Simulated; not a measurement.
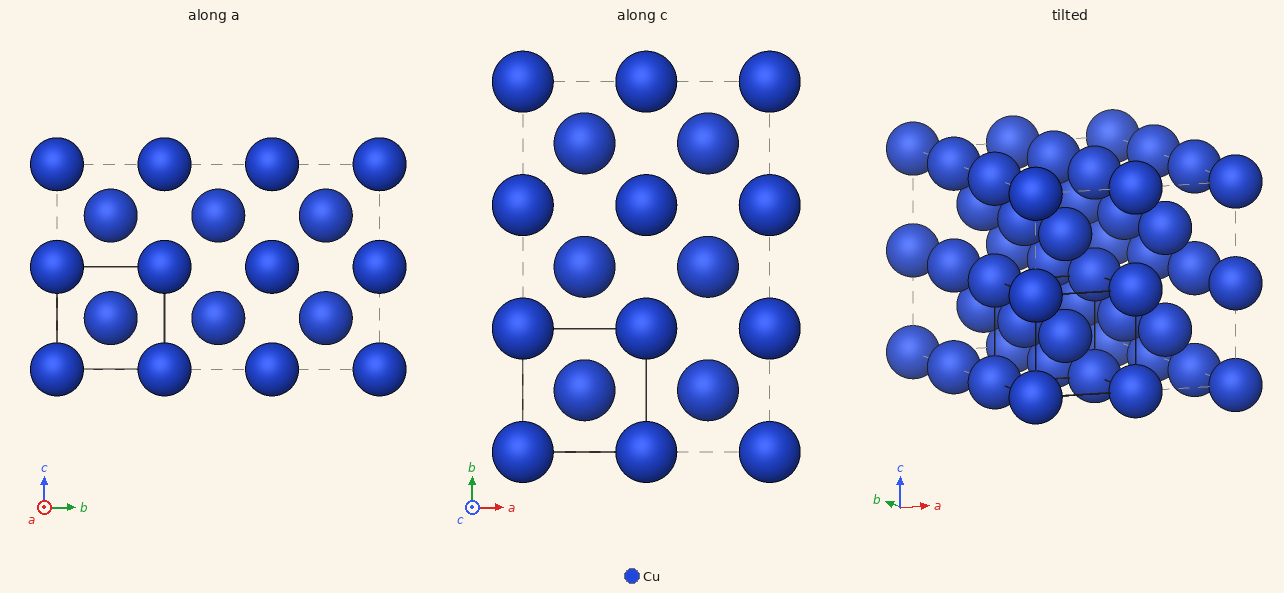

An orthographic spheres-only view of the structure, along the a axis, along the c axis and slightly off an axis. One conventional unit cell is drawn solid; the view covers 2×3×2 cells. Cell: a = 2.972 Å, b = 2.972 Å, c = 2.835 Å, α = 90.00°, β = 90.00°, γ = 90.00°.

Characterise what is shown.

The element is copper. The symmetry is that of I4/mmm (No. 139), on a body-centred tetragonal lattice. The cell holds two atoms.

The model was built from a structure listed in the Materials Project. The cell was then strained or its atoms displaced on purpose. It was the input of a calculation with the program.

At this level of theory the run's own cell isn't at rest (stretched, at -13 GPa), so its distances can differ from those at equilibrium, the more so the softer the solid.

Cost: the PBEsol single point behind this took 11 s of wall time on one thread of Arm Neoverse V1, with a peak memory of 0.45 GiB. The host was shared with other jobs. The program was a development build.
